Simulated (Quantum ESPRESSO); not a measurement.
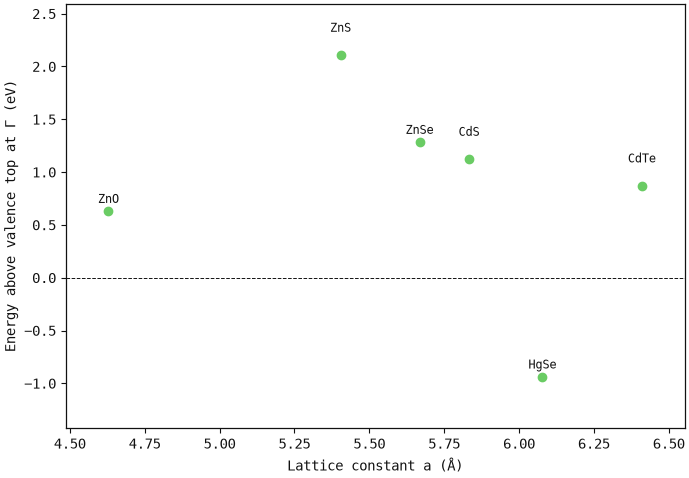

Lowest conduction level at Γ, counted from the valence-band top at Γ, for six zincblende crystals against the lattice constant, each in its database cell. A negative value at Γ means that the s-like level, then filled, lies under the p-like triplet: the bands are inverted and there is no gap. All by Quantum ESPRESSO with PBE, without spin-orbit coupling, no moments; potentials: SSSP 1.3 efficiency PBE.

Q: Does the value at Γ follow the lattice constant?

A: No: there is no clear trend (correlation −0.25). More than one element changes from compound to compound, so size isn't the only cause. The lowest value is −0.94 eV (HgSe) and the highest 2.11 eV (ZnS).

```
compound  a (Å)    k mesh  Γ (eV)
     ZnO  4.629  10×10×10    0.63
     ZnS  5.404     9×9×9    2.11
    ZnSe  5.668     8×8×8    1.28
     CdS  5.833     8×8×8    1.12
    HgSe  6.078     8×8×8   −0.94
    CdTe  6.410     7×7×7    0.87
```

Spin-orbit coupling is left out, which matters for Hg, Te and Se. LDA, GGA and most meta-GGA functionals understate gaps. The usual form of ZnO is wurtzite. The usual form of CdS is wurtzite, though both occur. The cells aren't all at rest for this functional, so they lie at different pressures.

Cost: 6 timed runs behind this (PBE single point; inputs of 2 atoms) needed 23 to 82 s of wall time each (median 41 s), on one thread of various AMD EPYC and Intel Xeon processors. Launch command of the longest: `OMP_NUM_THREADS=1 pw.x -in pw.in > pw.out`. The hosts were shared with other jobs. Quantum ESPRESSO was version 7.5.
